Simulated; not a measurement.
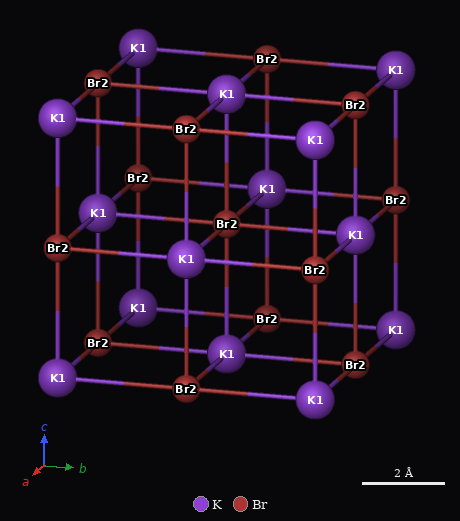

The starting point is a symmetric starting cell of KBr. The picture is a ball-and-stick view of the conventional cell (4 times the calculation's cell), seen slightly off an axis. Lengths and directions refer to the drawn axes.

The calculation used DFT PBE, scalar-relativistic, plane waves, PAW. (plane-wave cutoff 420 eV; k-point mesh 6 × 6 × 6; occupations gaussian; smearing width 0.02 eV; no spin polarisation)

Change: The cell is strained by +8.0 % along [1 −1 −1] and −4.0 % across it (volume −0.6 %), the atoms keeping their fractional coordinates. No relaxation follows. The starting cell wasn't computed here and needn't be at equilibrium, so the pressure needn't be due to the change alone.

Input file:
```yaml
crystal:
  lattice:
    - [-0.2634, 3.422586675, 3.422586675]
    - [3.159186675, 0.0, 3.159186675]
    - [3.159186675, 3.159186675, 0.0]
  atoms:
    - { symbol: K, position: [0.0, 0.0, 0.0] }
    - { symbol: Br, position: [0.5, 0.5, 0.5] }
basis:
  ecutwfc: 420
kpoints:
  mp_grid: { grid: [6, 6, 6] }
hamiltonian:
  xc: pbe
scf:
  occupations: { method: gaussian, width: 0.02 }
output:
  forces: true
  stress: true
  eigenvalues: true
```

**Predict the response.**

The pressure is 0.8 GPa (not all of it need come from the change, since the unchanged cell can be under pressure at this level too). The principal stresses (compression positive) are −0.2 GPa along [1 −1 −1] and 1.3 GPa across it. All forces vanish by symmetry. The space group (tolerance 0.01 Å) goes from Fm-3m (No. 225) to R-3m (No. 166).

Drawn alike, the variant:

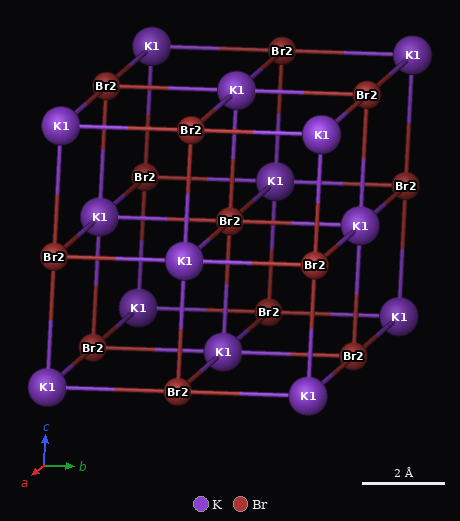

Run time: the PBE single point behind this (2 atoms in its input) took 4.1 s of wall time on one thread (processor not recorded). The program was a development build.
